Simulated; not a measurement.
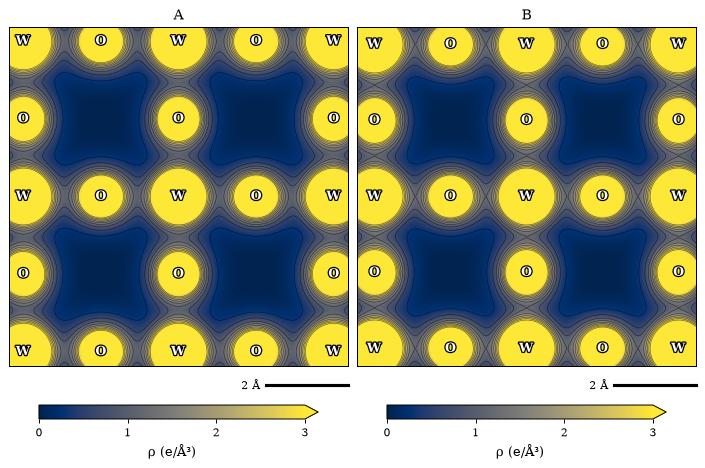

WO3. The valence electron density of two cells that differ in size and shape, on the (010) plane of each (indices in the axes of the calculation cell), at one length scale and on one colour scale; one has 12.9 and the other 13.5 Å³ an atom.

Level of theory: DFT, PBE, plane waves, PAW.

The density is the valence pseudo-density of a PAW calculation; it isn't the true density close to the nuclei.

> Which is the denser cell? Describe the effect of the change.

Panel B is the smaller cell, by 5 % in volume. From the larger cell to the smaller, W–O goes from 1.90 to 1.86 Å, and the density at its midpoint from 1.1 to 1.3 e/Å³; the pressure goes from 9 to 24 GPa; the Kohn–Sham gap goes from 0.64 eV to 0.74 eV.

Run times: of two timed runs behind this (PBE single point; inputs of 4 atoms), the shorter took 0.76 s of wall time and the longer 1.1 s, on 4 threads of Intel Xeon Platinum 8259CL (Skylake/Cascade Lake). The hosts were shared, and the program was a development build.
